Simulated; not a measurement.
```yaml
crystal:
  lattice:
    - [-5.72791, -5.72791, 5.72791]
    - [5.72791, 5.72791, 5.72791]
    - [-5.72791, 5.72791, -5.72791]
  atoms:
    - { symbol: Mn, position: [0.75042, 0.50011, 0.75000] }
    - { symbol: Al, position: [0.00107, 0.49999, 0.49811] }
    - { symbol: Al, position: [0.75104, 0.74968, 0.50070] }
    - { symbol: Al, position: [0.25013, 0.49995, 0.24988] }
    - { symbol: Al, position: [0.99915, 0.75003, 0.24843] }
    - { symbol: Al, position: [0.75005, 0.99996, 0.24978] }
    - { symbol: Al, position: [0.49834, 0.50000, 0.00089] }
    - { symbol: Al, position: [0.24868, 0.75009, 0.99878] }
    - { symbol: Al, position: [0.00165, 0.00283, 0.00153] }
    - { symbol: Al, position: [0.74906, 0.24998, 0.99836] }
    - { symbol: Al, position: [0.50097, 0.74937, 0.75085] }
    - { symbol: Al, position: [0.24992, 0.99980, 0.74978] }
    - { symbol: Al, position: [0.99850, 0.24990, 0.74872] }
    - { symbol: Al, position: [0.49898, 0.99722, 0.49878] }
    - { symbol: Al, position: [0.25140, 0.25050, 0.50139] }
    - { symbol: Al, position: [0.50155, 0.25040, 0.25105] }
    - { symbol: As, position: [0.99883, 0.75174, 0.99859] }
    - { symbol: As, position: [0.25020, 0.74987, 0.74933] }
    - { symbol: As, position: [0.00045, 0.00060, 0.75034] }
    - { symbol: As, position: [0.50031, 0.74824, 0.50007] }
    - { symbol: As, position: [0.24991, 0.99944, 0.49969] }
    - { symbol: As, position: [0.00021, 0.25004, 0.49939] }
    - { symbol: As, position: [0.74962, 0.74986, 0.24991] }
    - { symbol: As, position: [0.49993, 0.99941, 0.24977] }
    - { symbol: As, position: [0.25215, 0.25177, 0.25190] }
    - { symbol: As, position: [0.99983, 0.49997, 0.24772] }
    - { symbol: As, position: [0.75043, 0.00057, 0.00019] }
    - { symbol: As, position: [0.49961, 0.25004, 0.99995] }
    - { symbol: As, position: [0.24793, 0.50000, 0.99960] }
    - { symbol: As, position: [0.74717, 0.24843, 0.74691] }
    - { symbol: As, position: [0.50149, 0.49986, 0.75281] }
    - { symbol: As, position: [0.75284, 0.50014, 0.50109] }
```

Spin-polarised.

Level of theory: DFT PBE, scalar-relativistic, plane waves, PAW.

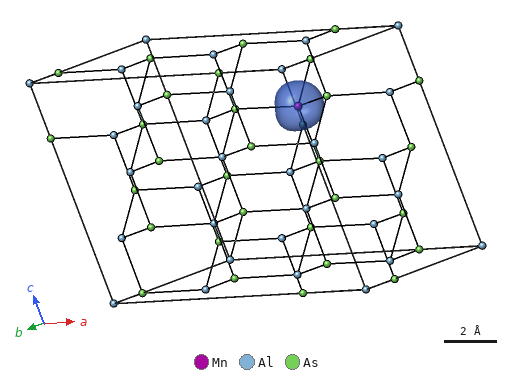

MnAl15As16 (cell with a defect). Isosurfaces of the spin density (up minus down) at +0.15 (blue) and −0.15 e/Å³ (red), seen at an oblique angle. Sticks mark near contacts.

The density is the valence pseudo-density of a PAW calculation; it isn't the true density close to the nuclei.

**Describe the spin distribution.**

The largest spin moments sit on Mn: +3.6 μB in one cell of 32 atoms: a single local moment. The cell of the calculation (32 atoms) carries 4.0 μB of net spin moment. Only one sign reaches the isovalue.

Run time: the PBE relaxation behind this (32 atoms in its input) took 1.8 min on 4 threads of Intel Xeon 6975P-C (Granite Rapids), with a peak memory of 3.1 GiB. Launch command: `dft run input.yaml --threads 4 --pin off --max-ram 10240MiB --backend cpu --events-out ev --progress --plain --runs-dir out`. The host was shared, so the time is rough. The program was a development build.
